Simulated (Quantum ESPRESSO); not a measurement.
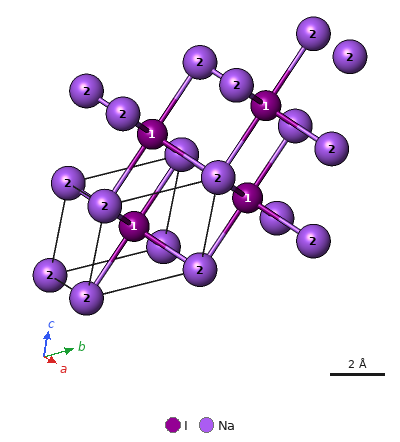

Fig. 1: The input geometry (ball-and-stick view of the cell of the calculation, repeated 1 × 2 × 2, seen slightly off an axis; atoms are numbered from 1 in the order of the input). Near neighbours in the crystal (not all of them lie inside the picture): I has 6 Na at 3.24 Å; Na has 6 I at 3.24 Å.

**Run report: NaI, geometry relaxation (part 1 of 2)**

System: NaI (Immm, 2 atoms in the cell).
Method: Kohn-Sham DFT of a periodic cell, WC with D2, JTH 2.0 LDA, no spin polarisation (Quantum ESPRESSO 7.5).

The structure derives from an entry of the Crystallography Open Database.

## Log
```
This program is part of the open-source Quantum ESPRESSO suite
     for quantum simulation of materials; please cite
         "P. Giannozzi et al., J. Phys.:Condens. Matter 21 395502 (2009);
         "P. Giannozzi et al., J. Phys.:Condens. Matter 29 465901 (2017);
         "P. Giannozzi et al., J. Chem. Phys. 152 154105 (2020);
          URL
     in publications or presentations arising from this work. More details at

     file I.LDA_PW-JTH.UPF: wavefunction(s)  0S 0P renormalized
     file Na.LDA_PW-JTH.UPF: wavefunction(s)  2S 3S 2P 3P renormalized

     IMPORTANT: XC functional enforced from input :
     Exchange-correlation= WC
                           (   1   4  11   4   0   0   0)
     Any further DFT definition will be discarded
     Please, verify this is what you really want

     Message from routine setup:
     using ibrav=0 with symmetry is DISCOURAGED, use correct ibrav instead

     G-vector sticks info
     --------------------
     sticks:   dense  smooth     PW     G-vecs:    dense   smooth      PW
     Sum        1389     927    283                34319    18691    3151

     Using Slab Decomposition

     bravais-lattice index     =            0
     lattice parameter (alat)  =       8.6060  a.u.
     unit-cell volume          =     457.5118 (a.u.)^3
     number of atoms/cell      =            2
     number of atomic types    =            2
     number of electrons       =        16.00
     number of Kohn-Sham states=           14
     kinetic-energy cutoff     =      45.0000  Ry
     charge density cutoff     =     270.0000  Ry
     scf convergence threshold =      4.0E-10
     mixing beta               =       0.5000
     number of iterations used =            8  plain     mixing
     energy convergence thresh.=      1.0E-05
     force convergence thresh. =      1.0E-04
     Exchange-correlation= WC
                           (   1   4  11   4   0   0   0)
     nstep                     =           40

     celldm(1)=   8.605956  celldm(2)=   0.000000  celldm(3)=   0.000000
     celldm(4)=   0.000000  celldm(5)=   0.000000  celldm(6)=   0.000000

     crystal axes: (cart. coord. in units of alat)
               a(1) = (   0.000000   0.707107   0.707107 )
               a(2) = (   0.710660  -0.003553   0.710660 )
               a(3) = (   0.710660   0.710660  -0.003553 )

     reciprocal axes: (cart. coord. in units 2 pi/alat)
               b(1) = ( -0.703571  0.707107  0.707107 )
               b(2) = (  0.703571 -0.700071  0.700071 )
               b(3) = (  0.703571  0.700071 -0.700071 )

     PseudoPot. # 1 for I  read from file:
     I.LDA_PW-JTH.UPF
     Pseudo is Projector augmented-wave + core cor, Zval =  7.0
     Generated using ATOMPAW code
     Shape of augmentation charge: SINC**2
     Using radial grid of 1095 points,  4 beta functions with:
                l(1) =   0
                l(2) =   0
                l(3) =   1
                l(4) =   1
     Q(r) pseudized with 0 coefficients

     PseudoPot. # 2 for Na read from file:
     Na.LDA_PW-JTH.UPF
     Pseudo is Projector augmented-wave + core cor, Zval =  9.0
     Generated using ATOMPAW code
     Shape of augmentation charge: SINC**2
     Using radial grid of  969 points,  4 beta functions with:
                l(1) =   0
                l(2) =   0
                l(3) =   1
                l(4) =   1
     Q(r) pseudized with 0 coefficients

     atomic species   valence    mass     pseudopotential
     I                 7.00   126.90450     I ( 1.00)
     Na                9.00    22.98980     Na( 1.00)

      8 Sym. Ops., with inversion, found

   Cartesian axes

     site n.     atom                  positions (alat units)
         1        I      tau(   1) = (   0.7106601   0.7071068   0.7071068  )
         2        Na     tau(   2) = (   0.0000000   0.0000000   0.0000000  )

     -------------------------------------------------
     Parameters for Dispersion (Grimme-D2) Correction:
     -------------------------------------------------
       atom      VdW radius       C_6

        I          3.575       1092.775
        Na         2.162        198.087

     number of k points=    64  Fermi-Dirac smearing, width (Ry)=  0.0037
                       cart. coord. in units 2pi/alat
        k(    1) = (   0.0000000   0.0000000   0.0000000), wk =   0.0058309
        k(    2) = (   0.1005102   0.1000101  -0.1000101), wk =   0.0233236
        k(    3) = (   0.2010204   0.2000203  -0.2000203), wk =   0.0233236
        k(    4) = (   0.3015305   0.3000304  -0.3000304), wk =   0.0233236
        k(    5) = (   0.2010204  -0.0000000   0.0000000), wk =   0.0116618
        k(    6) = (   0.3015305   0.1000101  -0.1000101), wk =   0.0233236
        k(    7) = (   0.4020407   0.2000203  -0.2000203), wk =   0.0233236
        k(    8) = (  -0.2010204  -0.4000405   0.4000405), wk =   0.0233236
        k(    9) = (  -0.1005102  -0.3000304   0.3000304), wk =   0.0233236
        k(   10) = (  -0.0000000  -0.2000203   0.2000203), wk =   0.0116618
        k(   11) = (   0.4020407  -0.0000000   0.0000000), wk =   0.0116618
        k(   12) = (   0.5025509   0.1000101  -0.1000101), wk =   0.0233236
        k(   13) = (  -0.1005102  -0.5000506   0.5000506), wk =   0.0233236
        k(   14) = (   0.0000000  -0.4000405   0.4000405), wk =   0.0116618
        k(   15) = (   0.6030611  -0.0000000   0.0000000), wk =   0.0116618
        k(   16) = (   0.0000000  -0.6000608   0.6000608), wk =   0.0116618
        k(   17) = (  -0.1005102   0.1010153   0.1010153), wk =   0.0233236
        k(   18) = (  -0.0000000   0.2010254   0.0010051), wk =   0.0233236
        k(   19) = (   0.1005102   0.3010355  -0.0990050), wk =   0.0466472
        k(   20) = (   0.2010204   0.4010456  -0.1990151), wk =   0.0466472
        k(   21) = (  -0.4020407  -0.1990151   0.4010456), wk =   0.0466472
        k(   22) = (  -0.3015305  -0.0990050   0.3010355), wk =   0.0466472
        k(   23) = (  -0.2010204   0.0010051   0.2010254), wk =   0.0466472
        k(   24) = (   0.3015305   0.1010153   0.1010153), wk =   0.0233236
        k(   25) = (   0.4020407   0.2010254   0.0010051), wk =   0.0466472
        k(   26) = (  -0.2010204  -0.3990354   0.6010659), wk =   0.0466472
        k(   27) = (  -0.1005102  -0.2990253   0.5010558), wk =   0.0466472
        k(   28) = (   0.0000000  -0.1990151   0.4010456), wk =   0.0233236
        k(   29) = (   0.5025509   0.1010153   0.1010153), wk =   0.0233236
        k(   30) = (  -0.1005102  -0.4990455   0.7010760), wk =   0.0466472
        k(   31) = (   0.0000000  -0.3990354   0.6010659), wk =   0.0233236
        k(   32) = (  -0.7035712   0.1010153   0.1010153), wk =   0.0116618
        k(   33) = (  -0.2010204   0.2020305   0.2020305), wk =   0.0233236
        k(   34) = (  -0.1005102   0.3020406   0.1020204), wk =   0.0466472
        k(   35) = (  -0.0000000   0.4020508   0.0020103), wk =   0.0233236
        k(   36) = (   0.1005102   0.5020609  -0.0979999), wk =   0.0466472
        k(   37) = (  -0.5025509  -0.0979999   0.5020609), wk =   0.0466472
        k(   38) = (  -0.4020407   0.0020103   0.4020508), wk =   0.0466472
        k(   39) = (  -0.3015305   0.1020204   0.3020406), wk =   0.0466472
        k(   40) = (   0.0000000   0.2020305   0.2020305), wk =   0.0116618
        k(   41) = (   0.2010204   0.4020508   0.0020103), wk =   0.0466472
        k(   42) = (  -0.4020407  -0.1980100   0.6020710), wk =   0.0466472
        k(   43) = (   0.4020407   0.2020305   0.2020305), wk =   0.0233236
        k(   44) = (  -0.2010204  -0.3980303   0.8020913), wk =   0.0466472
        k(   45) = (  -0.1005102  -0.2980201   0.7020811), wk =   0.0466472
        k(   46) = (   0.0000000  -0.1980100   0.6020710), wk =   0.0233236
        k(   47) = (  -0.8040814   0.2020305   0.2020305), wk =   0.0233236
        k(   48) = (  -0.7035712   0.3020406   0.1020204), wk =   0.0233236
        k(   49) = (  -0.3015305   0.3030458   0.3030458), wk =   0.0233236
        k(   50) = (  -0.2010204   0.4030559   0.2030356), wk =   0.0466472
        k(   51) = (  -0.1005102   0.5030660   0.1030255), wk =   0.0466472
        k(   52) = (   0.0000000   0.6030761   0.0030154), wk =   0.0233236
        k(   53) = (  -0.6030611   0.0030154   0.6030761), wk =   0.0466472
        k(   54) = (  -0.5025509   0.1030255   0.5030660), wk =   0.0466472
        k(   55) = (  -0.4020407   0.2030356   0.4030559), wk =   0.0466472
        k(   56) = (  -0.1005102   0.3030458   0.3030458), wk =   0.0233236
        k(   57) = (   0.0000000   0.4030559   0.2030356), wk =   0.0233236
        k(   58) = (  -0.5025509  -0.0969947   0.7030863), wk =   0.0466472
        k(   59) = (  -0.4020407   0.0030154   0.6030761), wk =   0.0466472
        k(   60) = (  -0.3015305   0.1030255   0.5030660), wk =   0.0466472
        k(   61) = (  -0.9045916   0.3030458   0.3030458), wk =   0.0233236
        k(   62) = (  -0.8040814   0.4030559   0.2030356), wk =   0.0466472
        k(   63) = (  -0.7035712   0.5030660   0.1030255), wk =   0.0233236
        k(   64) = (  -0.7035712   0.3030458   0.3030458), wk =   0.0116618

     Dense  grid:    34319 G-vectors     FFT dimensions: (  45,  45,  45)

     Smooth grid:    18691 G-vectors     FFT dimensions: (  40,  40,  40)

     Initial potential from superposition of free atoms

     starting charge      15.9944, renormalised to      16.0000

     negative rho (up, down):  3.728E-03 0.000E+00
     Starting wfcs are   16 randomized atomic wfcs

     Self-consistent Calculation

     iteration #  1     ecut=    45.00 Ry     beta= 0.50
     Davidson diagonalization with overlap
     ethr =  1.00E-02,  avg # of iterations =  7.1

     Threshold (ethr) on eigenvalues was too large:
     Diagonalizing with lowered threshold

     Davidson diagonalization with overlap
     ethr =  1.02E-04,  avg # of iterations =  4.8

     negative rho (up, down):  4.252E-03 0.000E+00

     total energy              =    -486.26125508 Ry
     estimated scf accuracy    <       0.01589981 Ry

     iteration #  2     ecut=    45.00 Ry     beta= 0.50
     Davidson diagonalization with overlap
     ethr =  9.94E-05,  avg # of iterations =  2.0

     negative rho (up, down):  4.355E-03 0.000E+00

     total energy              =    -486.26312810 Ry
     estimated scf accuracy    <       0.00147337 Ry

     iteration #  3     ecut=    45.00 Ry     beta= 0.50
     Davidson diagonalization with overlap
     ethr =  9.21E-06,  avg # of iterations =  2.3

     negative rho (up, down):  4.516E-03 0.000E+00

     total energy              =    -486.26322947 Ry
     estimated scf accuracy    <       0.00022424 Ry

     iteration #  4     ecut=    45.00 Ry     beta= 0.50
     Davidson diagonalization with overlap
     ethr =  1.40E-06,  avg # of iterations =  3.3

     negative rho (up, down):  4.533E-03 0.000E+00

     total energy              =    -486.26324980 Ry
     estimated scf accuracy    <       0.00000094 Ry

     iteration #  5     ecut=    45.00 Ry     beta= 0.50
     Davidson diagonalization with overlap
     ethr =  5.87E-09,  avg # of iterations =  4.5

     negative rho (up, down):  4.553E-03 0.000E+00

     total energy              =    -486.26325122 Ry
     estimated scf accuracy    <       0.00000016 Ry

     iteration #  6     ecut=    45.00 Ry     beta= 0.50
     Davidson diagonalization with overlap
     ethr =  1.02E-09,  avg # of iterations =  2.1

     negative rho (up, down):  4.553E-03 0.000E+00

     total energy              =    -486.26325127 Ry
     estimated scf accuracy    <       0.00000001 Ry

     iteration #  7     ecut=    45.00 Ry     beta= 0.50
     Davidson diagonalization with overlap
     ethr =  8.62E-11,  avg # of iterations =  2.5

     negative rho (up, down):  4.554E-03 0.000E+00

     End of self-consistent calculation

          k = 0.0000 0.0000 0.0000 (  2309 PWs)   bands (ev):

   -48.5546 -20.6325 -20.6321 -20.6319  -9.3384   1.7137   1.7352   1.7575
     5.2584   9.5861   9.6451   9.7039  11.6196  11.6205

          k = 0.1005 0.1000-0.1000 (  2325 PWs)   bands (ev):

   -48.5546 -20.6331 -20.6329 -20.6322  -9.2841   1.1374   1.6733   1.7005
     5.9093   9.1664   9.8066   9.8814  11.0954  11.1244

          k = 0.2010 0.2000-0.2000 (  2334 PWs)   bands (ev):

   -48.5546 -20.6353 -20.6331 -20.6326  -9.1562   0.1987   1.5572   1.5797
     6.6501   9.3329   9.5631   9.6166  11.6223  11.6985

          k = 0.3015 0.3000-0.3000 (  2332 PWs)   bands (ev):

   -48.5546 -20.6370 -20.6332 -20.6327  -9.0472  -0.3933   1.4702   1.4892
     6.7001   9.1941   9.2475  10.3281  12.0138  13.2999

          k = 0.2010-0.0000 0.0000 (  2319 PWs)   bands (ev):

   -48.5546 -20.6331 -20.6330 -20.6322  -9.2658   1.1454   1.5471   1.5957
     6.1416   8.7916  10.0641  10.0819  10.1671  11.8702

          k = 0.3015 0.1000-0.1000 (  2327 PWs)   bands (ev):

   -48.5546 -20.6348 -20.6332 -20.6326  -9.1633   0.4445   1.4193   1.4513
     6.9330   8.5058   9.1757  10.2799  11.0002  12.2995

          k = 0.4020 0.2000-0.2000 (  2343 PWs)   bands (ev):

   -48.5546 -20.6367 -20.6337 -20.6329  -9.0484  -0.1749   1.2276   1.3744
     7.1831   8.5823   9.4911   9.8219  12.2100  13.2841

          k =-0.2010-0.4000 0.4000 (  2333 PWs)   bands (ev):

   -48.5546 -20.6368 -20.6335 -20.6333  -9.0118  -0.3410   1.0908   1.4135
     7.2331   8.5069   9.5509  10.3228  12.7511  13.2060

          k =-0.1005-0.3000 0.3000 (  2335 PWs)   bands (ev):

   -48.5546 -20.6359 -20.6333 -20.6331  -9.0849   0.0077   1.1218   1.5439
     7.2845   8.8943   9.2947   9.6692  11.3935  13.2160

          k =-0.0000-0.2000 0.2000 (  2319 PWs)   bands (ev):

   -48.5546 -20.6338 -20.6328 -20.6328  -9.2063   0.6481   1.3699   1.6754
     6.6798   8.8173   9.5966  10.2050  10.2622  11.9587

          k = 0.4020-0.0000 0.0000 (  2335 PWs)   bands (ev):

   -48.5546 -20.6352 -20.6338 -20.6330  -9.1012   0.3110   1.2158   1.2728
     6.9550   7.7812   9.4055  11.2546  11.3259  12.5731

          k = 0.5026 0.1000-0.1000 (  2341 PWs)   bands (ev):

   -48.5546 -20.6361 -20.6342 -20.6335  -9.0136  -0.0039   0.9431   1.1755
     6.9331   7.8027   9.6554  11.1495  12.3225  13.9581

          k =-0.1005-0.5001 0.5001 (  2337 PWs)   bands (ev):

   -48.5546 -20.6360 -20.6344 -20.6340  -8.9675  -0.0488   0.5317   1.2189
     7.1668   8.4927   9.8235  10.5752  12.0427  13.4910

          k = 0.0000-0.4000 0.4000 (  2323 PWs)   bands (ev):

   -48.5546 -20.6354 -20.6344 -20.6336  -9.0003   0.0218   0.5247   1.3775
     7.6978   8.7124   9.3200  10.1122  11.9137  12.5444

          k = 0.6031-0.0000 0.0000 (  2337 PWs)   bands (ev):

   -48.5546 -20.6363 -20.6345 -20.6336  -8.9682  -0.1442   0.9827   1.0448
     6.3267   7.2410  11.0315  12.6815  12.7326  13.4426

          k = 0.0000-0.6001 0.6001 (  2334 PWs)   bands (ev):
```

Time and hardware: the WC+D2 relaxation behind this (2 atoms in its input) took 20 s on one thread of AMD EPYC 7B13 (Zen 3). Launch command: `OMP_NUM_THREADS=1 pw.x -in pw.in > pw.out`. The host was shared, so the time is rough.
